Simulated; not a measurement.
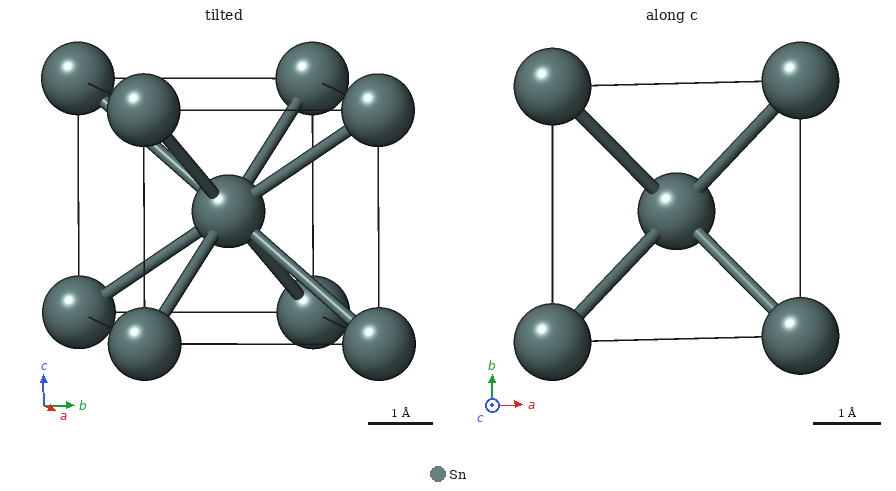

This ball-and-stick model is shown slightly off an axis and along the c axis. The lines enclose the drawn cell (a repeat of the simulation cell); boundary atoms appear with their images.

Sn, a = 3.71 Å, b = 3.82 Å, c = 3.71 Å, α = 92.10°, β = 90.88°, γ = 88.54°.

The numbers come from DFT PBEsol, scalar-relativistic, plane waves, PAW, using an energy cutoff of 420 eV, k-points about 0.20 Å⁻¹ apart, Gaussian smearing of 0.15 eV, no spin polarisation.

**How large a gap does the method give, if there is one?**

No gap: in this calculation bands cross the Fermi level.

**Give the pressure and its sign.**

The computed pressure is -0.2 GPa (stretched: it would shrink).

Its origin is a structure listed in the Materials Project. The cell was then strained or its atoms displaced on purpose. It was run through an electronic-structure code as a DFT input.

Cost: the PBEsol single point behind this needed 18 s of wall time on one thread of Arm Neoverse V2, with a peak memory of 0.49 GiB. The host was shared with other jobs. The program was a development build.
